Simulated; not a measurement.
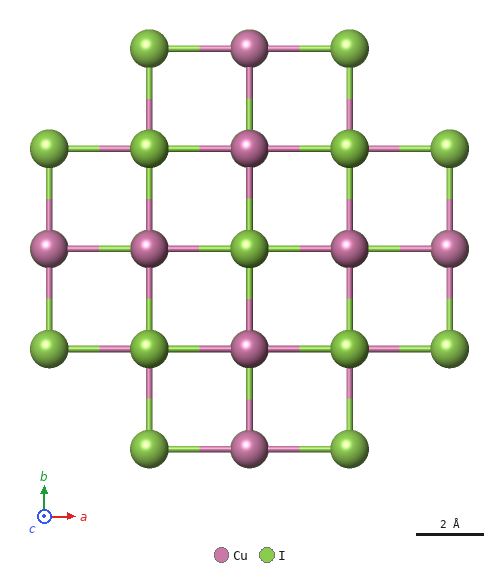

Solid CuI (a generated structure, set up in Fm-3m), before the relaxation. A ball-and-stick model of the conventional cell (4 times the calculation's cell), seen along the c axis. Lengths and directions refer to the drawn axes.

Case: Ag → Cu, F → I on all its sites, cell and atoms relaxed.

Method: DFT PBE+D3(BJ), scalar-relativistic, plane waves, PAW.

Input file:
```yaml
crystal:
  lattice:
    - [0.0, 3.0096013562, 3.0096013562]
    - [3.0096013562, 0.0, 3.0096013562]
    - [3.0096013562, 3.0096013562, 0.0]
  atoms:
    - { symbol: Cu, position: [0.0, 0.0, 0.0] }
    - { symbol: I, position: [0.5, 0.5, 0.5] }
basis:
  ecutwfc: 420
kpoints:
  mp_grid: { grid: [12, 12, 12] }
hamiltonian:
  xc: pbe
  dispersion: d3bj
scf:
  occupations: { method: gaussian, width: 0.1 }
output:
  forces: true
  stress: true
  eigenvalues: true
relax:
  adjacent_minimum: "off"
  f_tol: 0.01
  max_steps: 60
  cell: { stress_tol: 0.1 }
```

> Predict the outcome.

The energy falls by 0.261 eV per cell of the calculation in 4 accepted moves (5 points after the start). All forces vanish by symmetry, so only the cell relaxes. The pressure goes from −6.66 to −0.01 GPa. The SCF was repeated once at an unchanged geometry on a basis and grid sized afresh for the cell, which shifted the energy by 3.5 meV per cell of the calculation at most. The atoms keep their places relative to the cell (all moves are under 0.005 Å). The drawn cell changes as follows: a = b = c 6.019 → 5.621 Å (−6.6 %); the volume changes by −18.5 %. Near-neighbour distances that change, for instance: Cu1–I2 3.010 → 2.811 Å. The space group stays Fm-3m (No. 225).

After the run, drawn alike:

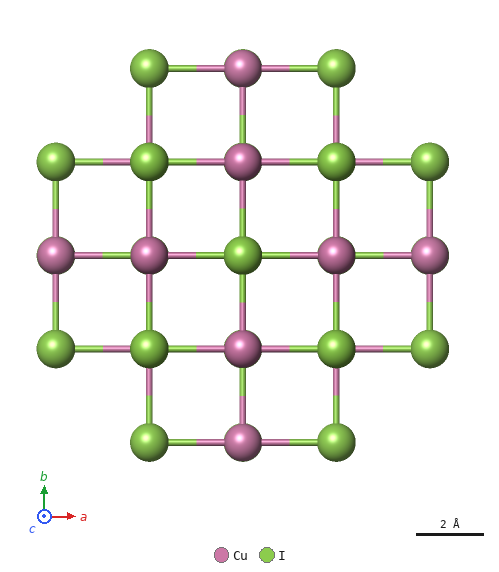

Timing: the PBE+D3(BJ) cell relaxation behind this (2 atoms in its input) took 16 s (wall time) on one thread (processor not recorded). The program was a development build.
